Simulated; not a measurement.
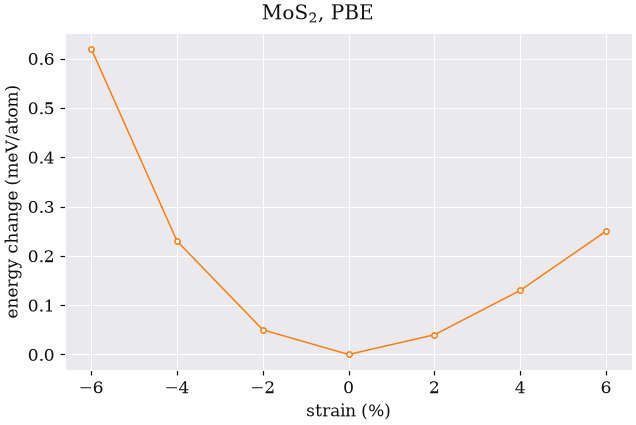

Plotted: energy change against strain for MoS₂, space group P6_3/mmc (No. 194).

Structure:
```yaml
crystal:
  lattice:
    - [3.18507, 0.00000, 0.00000]
    - [-1.59253, 2.75835, 0.00000]
    - [0.00000, 0.00000, 14.80799]
  atoms:
    - { symbol: Mo, position: [0.66667, 0.33333, 0.25000] }
    - { symbol: Mo, position: [0.33333, 0.66667, 0.75000] }
    - { symbol: S, position: [0.66667, 0.33333, 0.64448] }
    - { symbol: S, position: [0.33333, 0.66667, 0.35552] }
    - { symbol: S, position: [0.66667, 0.33333, 0.85552] }
    - { symbol: S, position: [0.33333, 0.66667, 0.14448] }
```

How it was computed, with an electronic-structure code: energy, stress and cell of a relaxed crystal along a series of strains, atoms and what the cell freedom names relaxed within the symmetry; stress is positive in compression; plane waves with PAW datasets, Γ-centred k mesh; energies extrapolated to zero smearing. Level: PBE, no spin polarisation.

wave cutoff 420 eV; k mesh 12×12×2; occupations Gaussian; smearing width 0.02 eV; strain kind stretch along c with a and b held; cell freedom cell held, only c stretched.

From this curve and the settings, what does the calculation give for the band gap, c/a and stress xx at the same points?

The band gap stays open and runs from 1.328 eV at strain −6 % to 1.521 eV at 6 %. The c/a rises from 4.3702 at strain −6 % to 4.9281 at 6 %. The stress xx falls from 0.06 GPa at strain −6 % to −0.02 GPa at 6 %, and changes sign near 0 %.

```tsv
strain (%)	band gap (eV)	c/a	stress xx (GPa)
-6	1.328	4.3702	0.06
-4	1.373	4.4632	0.04
-2	1.412	4.5562	0.02
0	1.446	4.6492	0.00
2	1.475	4.7422	0.00
4	1.500	4.8352	-0.01
6	1.521	4.9281	-0.02
```

Limits of the calculation: weakly bound, no dispersion correction.

Wall-clock times with 6 atoms in the input: PBE single point, 12 s on one thread of Intel Xeon Platinum 8259CL (Skylake/Cascade Lake); PBE relaxation (6 runs), 23 to 32 s each on one thread of Arm Neoverse V2. Launch command: `dft run input.yaml --threads 1 --pin off --max-ram 2560MiB --backend cpu --events-out ev --progress --plain --runs-dir out`. This isn't a like-for-like benchmark. The hosts were shared, so the times are rough. The program was a development build.
